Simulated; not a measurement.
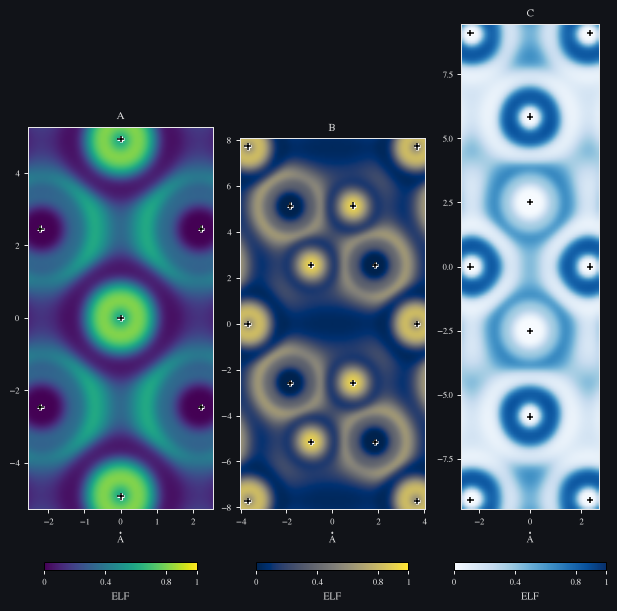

The electron localisation function of 3 systems, each on a plane through atoms (crosses mark nuclei in the plane).

Theory: DFT PBE, scalar-relativistic, plane waves, PAW.

System 1: YbSn, the (110) plane of the conventional cell. Space group P4/mmm; a generated structure, not necessarily the stable one; built by placing these elements on a known structure type; computed without spin polarisation; no Hubbard U on the f states and no spin–orbit coupling.

```yaml
crystal:
  lattice:
    - [3.49033, 0.00000, 0.00000]
    - [0.00000, 3.49033, 0.00000]
    - [0.00000, 0.00000, 4.42691]
  atoms:
    - { symbol: Yb, position: [0.00000, 0.00000, 0.00000] }
    - { symbol: Sn, position: [0.50000, 0.50000, 0.50000] }
```

System 2: YbMn$_{2}$Sb$_{2}$, the (011) plane of the calculation cell. Space group P-3m1; no Hubbard U on the f states and no spin–orbit coupling; spin-polarised.

```
CELL_PARAMETERS angstrom
0.00000 0.00000 7.38392
-8.92205 0.00000 0.00000
4.46102 -7.72672 0.00000
ATOMIC_POSITIONS crystal
Yb 0.00000 0.50000 0.50000
Yb 0.00000 0.50000 0.00000
Yb 0.00000 0.00000 0.50000
Yb 0.00000 0.00000 0.00000
Mn 0.62400 0.33333 0.16667
Mn 0.62400 0.33333 0.66667
Mn 0.62400 0.83333 0.16667
Mn 0.62400 0.83333 0.66667
Mn 0.37600 0.16667 0.33333
Mn 0.37600 0.16667 0.83333
Mn 0.37600 0.66667 0.33333
Mn 0.37600 0.66667 0.83333
Sb 0.24819 0.33333 0.16667
Sb 0.24819 0.33333 0.66667
Sb 0.24819 0.83333 0.16667
Sb 0.24819 0.83333 0.66667
Sb 0.75181 0.16667 0.33333
Sb 0.75181 0.16667 0.83333
Sb 0.75181 0.66667 0.33333
Sb 0.75181 0.66667 0.83333
```

System 3: La$_{2}$Sb, the (010) plane of the conventional cell. Space group I4/mmm.

Which map belongs to which system?

Panel A is system 1, YbSn: the plane holds Yb and Sn. Yb–Sn (3.32 Å): the ELF peaks at about 0.50 in the valence shell of Sn, 1.4 Å from its nucleus, and drops to about 0.10 between the two atoms; no shared electron pair shows on this line. Panel B is system 2, YbMn$_{2}$Sb$_{2}$: the plane holds Yb, Mn and Sb. Mn–Sb (2.74 Å): the ELF reaches about 0.55 near the midpoint. Panel C is system 3, La$_{2}$Sb: the plane holds La and Sb. La–Sb (3.34 Å): the ELF peaks at about 0.60 in the valence shell of Sb, 1.3 Å from its nucleus, and drops to about 0.15 between the two atoms; no shared electron pair shows on this line.

Wall-clock times: PBE cell relaxation (2 runs, 2 to 6 atoms), 6.8 to 20 s each; PBE single point (20 atoms), 63 s. They ran on 8 threads of various Intel Xeon processors. Launch command: `dft run input.yaml --threads 8 --pin off --max-ram 14336MiB --backend cpu --events-out ev --progress --plain --runs-dir out`. The times give a sense of scale, and aren't a controlled comparison. The hosts were shared with other jobs. The program was a development build.
